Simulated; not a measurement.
# Mg16CO17 (slab): what the fields show

```yaml
crystal:
  lattice:
    - [5.95104, 0.00000, 0.00000]
    - [0.00000, 5.95104, 0.00000]
    - [0.00000, 0.00000, 26.46204]
  atoms:
    - { symbol: Mg, position: [0.25000, 0.25000, 0.32121] }
    - { symbol: Mg, position: [0.25000, 0.75000, 0.32121] }
    - { symbol: Mg, position: [0.75000, 0.25000, 0.32121] }
    - { symbol: Mg, position: [0.75000, 0.75000, 0.32121] }
    - { symbol: O, position: [0.50000, 0.50000, 0.32121] }
    - { symbol: O, position: [0.50000, 0.00000, 0.32121] }
    - { symbol: O, position: [0.00000, 0.50000, 0.32121] }
    - { symbol: O, position: [0.00000, 0.00000, 0.32121] }
    - { symbol: Mg, position: [0.50000, 0.50000, 0.40073] }
    - { symbol: Mg, position: [0.50000, 0.00000, 0.40073] }
    - { symbol: Mg, position: [0.00000, 0.50000, 0.40073] }
    - { symbol: Mg, position: [0.00000, 0.00000, 0.40073] }
    - { symbol: O, position: [0.75000, 0.75000, 0.40073] }
    - { symbol: O, position: [0.75000, 0.25000, 0.40073] }
    - { symbol: O, position: [0.25000, 0.75000, 0.40073] }
    - { symbol: O, position: [0.25000, 0.25000, 0.40073] }
    - { symbol: Mg, position: [0.75032, 0.75000, 0.48063] }
    - { symbol: Mg, position: [0.75006, 0.25000, 0.48059] }
    - { symbol: Mg, position: [0.24968, 0.75000, 0.48063] }
    - { symbol: Mg, position: [0.24994, 0.25000, 0.48059] }
    - { symbol: O, position: [0.00000, 0.99984, 0.48045] }
    - { symbol: O, position: [0.00000, 0.50016, 0.48045] }
    - { symbol: O, position: [0.50000, 0.99957, 0.48030] }
    - { symbol: O, position: [0.50000, 0.50043, 0.48030] }
    - { symbol: Mg, position: [0.00000, 0.00088, 0.55993] }
    - { symbol: Mg, position: [0.00000, 0.49912, 0.55993] }
    - { symbol: Mg, position: [0.50000, 0.00015, 0.55939] }
    - { symbol: Mg, position: [0.50000, 0.49985, 0.55939] }
    - { symbol: O, position: [0.25091, 0.25000, 0.56115] }
    - { symbol: O, position: [0.24993, 0.75000, 0.56190] }
    - { symbol: O, position: [0.74909, 0.25000, 0.56115] }
    - { symbol: O, position: [0.75007, 0.75000, 0.56190] }
    - { symbol: C, position: [0.00000, 0.25000, 0.67638] }
    - { symbol: O, position: [0.00000, 0.25000, 0.71929] }
```

Relaxed with some atoms or directions held in place (force components of up to 0.5 eV/Å remain).

Method: DFT PBE+D3(BJ), scalar-relativistic, plane waves, PAW.

In a PAW calculation such maps are meaningful between the atoms, not at the nuclei.

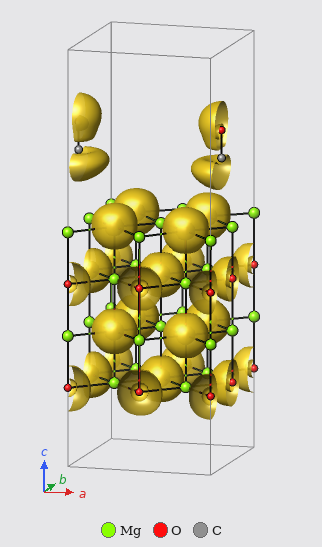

Figure 1. Isosurface of the electron localisation function at 0.7 (yellow), seen slightly off an axis. Only the valence region is drawn (cores and ρ < 0.01 e/Å³ removed). Sticks mark near contacts.

Q: What do the ELF domains correspond to?

A: At this value the surface marks out one region on O in which the atom's valence shell and bonds are merged, one lobe on C, pointing away from the bonds (lone pairs) and 16 regions wrapped around O (the valence shell of each), counted in one cell of 34 atoms. Counts are for one cell; the picture repeats the cell along the surface.


C–O (1.14 Å): the ELF peaks at about 0.85 between the atoms (inside overlapping PAW spheres, so only a guide) (a short, multiple covalent bond). Mg–O (2.09 Å): the ELF peaks at about 0.85 in the valence shell of O, 0.7 Å from its nucleus, and is about 0.35 at the midpoint; a largely ionic contact.

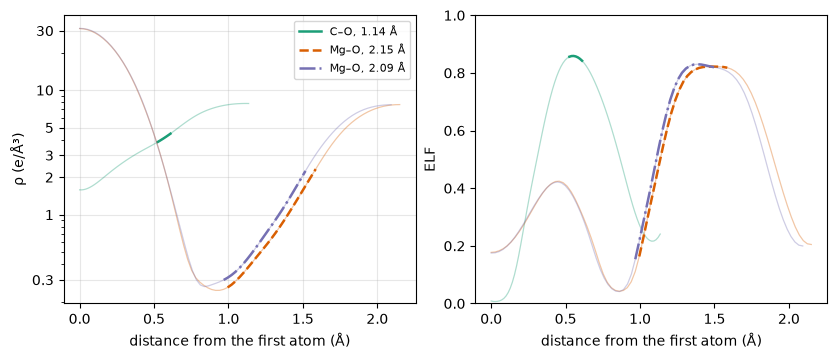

Figure 2. Valence electron density and electron localisation function along straight lines between neighbouring atoms. Thin, pale parts lie inside the atomic spheres.

Q: What can be read from the curves?

A: C–O (1.14 Å): ρ is about 4.1 e/Å³ halfway; the ELF peaks at about 0.85 between the atoms (inside overlapping PAW spheres, so only a guide) (a short, multiple covalent bond).
Mg–O (2.15 Å): ρ at the midpoint is about 0.32 e/Å³; the ELF peaks at about 0.80 in the valence shell of O, 0.7 Å from its nucleus, and is about 0.35 at the midpoint (a largely ionic contact).
Mg–O (2.09 Å): ρ at the midpoint is about 0.35 e/Å³; the ELF peaks at about 0.85 in the valence shell of O, 0.7 Å from its nucleus, and is about 0.35 at the midpoint; a closed-shell, largely ionic contact.

Q: Metal or insulator at this level of theory?

A: It is gapped, with a Kohn–Sham gap of 2.7 eV at the computed k-points (the band edges may lie off the mesh, which would make the gap smaller).

The PBE+D3(BJ) relaxation behind this (34 atoms in its input) took 13 min on 4 threads of Intel Xeon at 2.5 GHz (Skylake/Cascade Lake), with a peak memory of 3.3 GiB. The command was `dft run input.yaml --threads 4 --pin off --max-ram 10240MiB --backend cpu --events-out ev --progress --plain --runs-dir out`. The host was shared with other jobs. The program was a development build.
